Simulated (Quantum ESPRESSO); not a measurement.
**A series of single points on MgS**

System: MgS (P6₃mc, 4 atoms in the cell).
Method: Kohn-Sham DFT of a periodic cell, LDA, GBRV 1.5 LDA, no spin polarisation (Quantum ESPRESSO 7.5).

The 7 runs differ only in the geometry, by an even scaling of the cell at fixed fractional positions. The structure derives from a Materials Project entry.

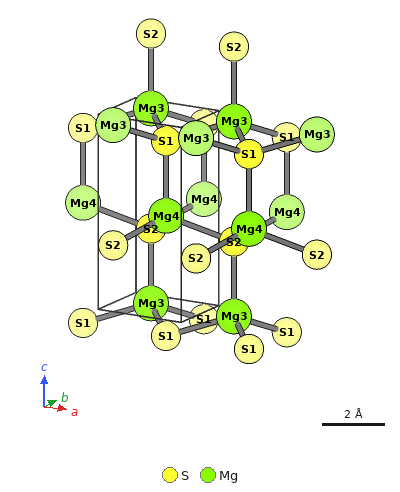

Figure 1. The structure of run 4 (ball-and-stick view of the cell of the calculation, repeated 2 × 1 × 1, seen slightly off an axis; neighbours outside the cell are drawn fainter; atoms are numbered from 1 in the order of the input).

### Input of run 4
```
&CONTROL
  calculation = 'scf'
  prefix = 'pwscf'
  outdir = './tmp'
  pseudo_dir = './pseudo'
  tprnfor = .true.
  tstress = .true.
  disk_io = 'nowf'
/
&SYSTEM
  ibrav = 0
  nat = 4
  ntyp = 2
  ecutwfc = 45
  ecutrho = 360
  nbnd = 24
  occupations = 'smearing'
  smearing = 'fd'
  degauss = 0.00367493
/
&ELECTRONS
  conv_thr = 8d-10
  electron_maxstep = 120
  mixing_beta = 0.5
/
ATOMIC_SPECIES
S     32.0600 s_lda_v1.4.uspp.F.UPF
Mg    24.3050 mg_lda_v1.4.uspp.F.UPF
CELL_PARAMETERS angstrom
   4.0346224068    0.0000000000    0.0000000000
  -2.0173112034    3.4940854990    0.0000000000
   0.0000000000    0.0000000000    6.4322941800
ATOMIC_POSITIONS crystal
S      0.6666666667    0.3333333333    0.8792441500
S      0.3333333333    0.6666666667    0.3792441500
Mg     0.3333333333    0.6666666667    0.9957548500
Mg     0.6666666667    0.3333333333    0.4957548500
K_POINTS automatic
8 8 4 0 0 0
```

Command:
```bash
OMP_NUM_THREADS=1 mpirun -n 2 pw.x -nk 2 -in pw.in > pw.out
```

Run 6 differs from it as follows:
```diff
-   4.0346224068    0.0000000000    0.0000000000
-  -2.0173112034    3.4940854990    0.0000000000
-   0.0000000000    0.0000000000    6.4322941800
+   4.0877156323    0.0000000000    0.0000000000
+  -2.0438578162    3.5400655811    0.0000000000
+   0.0000000000    0.0000000000    6.5169393366
```

### Results, with one run withheld

```csv
run,volume per atom (Å³),"free energy per atom, from the lowest run given (meV)",pressure (GPa),gap on the mesh (eV)
1,21.309,2.72,1.61,3.46
2,21.763,0.00,0.23,3.35
3,22.216,0.97,−1.01,3.25
4,22.670,5.31,−2.13,3.15
5,23.123,12.61,−3.13,3.05
6,23.576,?,?,?
7,24.030,35.08,−4.85,2.87
```

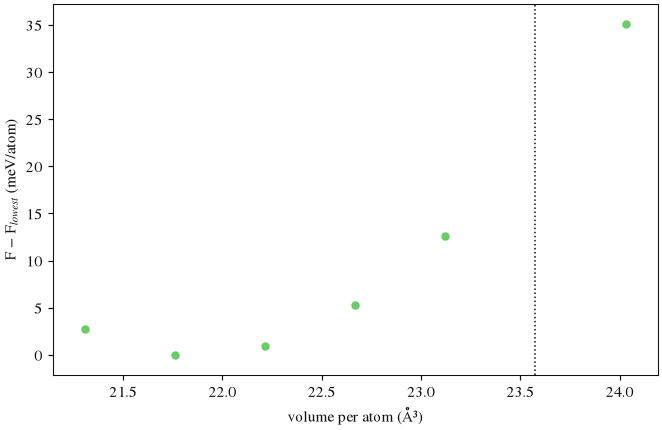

Figure 2. Free energy per atom of the runs given; the dotted line marks run 6.

Estimate the energy of run 6 from the others.

A cubic polynomial in V^(−2/3) (the Birch–Murnaghan form), fitted to the 6 runs given, misses them by at most 0.01 meV per atom. With x = V^(−2/3) − 0.12551 Å⁻², it reads F = 3.2067 − 2759.4 x + 5.7645e+05 x² + 2.5064e+05 x³ (meV per atom). At run 6 it gives 22.62 meV per atom, and the run itself gives 22.63. The slope of the fit gives a pressure −dF/dV of −3.98 GPa there, and the run prints −4.04 GPa. The two needn't agree exactly: the fit is approximate, and the printed stress is taken on a finite basis. The fit has its minimum at 21.862 Å³ per atom, where V d²F/dV² gives 61.6 GPa. Cell shape and fractional positions are held, so this is the stiffness under even scaling; the relaxed bulk modulus wasn't computed. The gap on the mesh goes, without turning, from 3.46 eV in run 1 to 2.87 eV in run 7; run 6 has 2.96 eV. These are gaps of this functional on this mesh, which can miss the band edges; they aren't the measured gap.

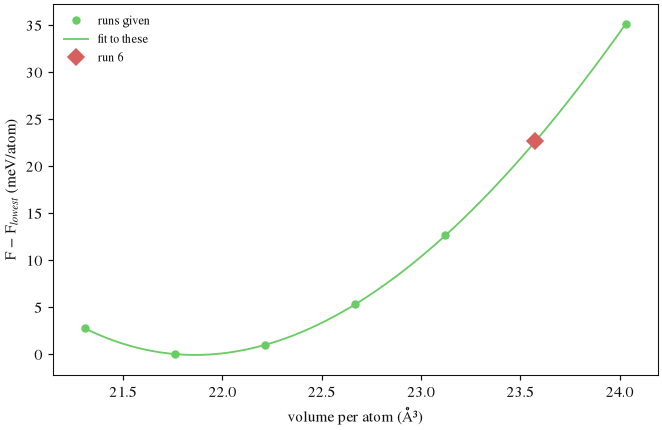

Figure 3. The fit and the withheld run.

### Some lines of the output (run 6)
```
[...]
     number of k points=    30  Fermi-Dirac smearing, width (Ry)=  0.0037
     total energy              =    -298.65095465 Ry
     total energy              =    -298.72142653 Ry
     total energy              =    -298.72182252 Ry
     total energy              =    -298.72214796 Ry
     total energy              =    -298.72219089 Ry
     total energy              =    -298.72219688 Ry
     total energy              =    -298.72219732 Ry
     total energy              =    -298.72219737 Ry
     the Fermi energy is     4.3979 ev
!    total energy              =    -298.72219737 Ry
     The total energy is F=E-TS. E is the sum of the following terms:
     Computing stress (Cartesian axis) and pressure
          total   stress  (Ry/bohr**3)                   (kbar)     P=      -40.38
```

Cost: 7 timed runs behind this (LDA single point; inputs of 4 atoms) took 18 to 26 s of wall time each (median 22 s), on 2 MPI ranks of Intel Xeon 6975P-C (Granite Rapids). The hosts were shared, so the times are rough.
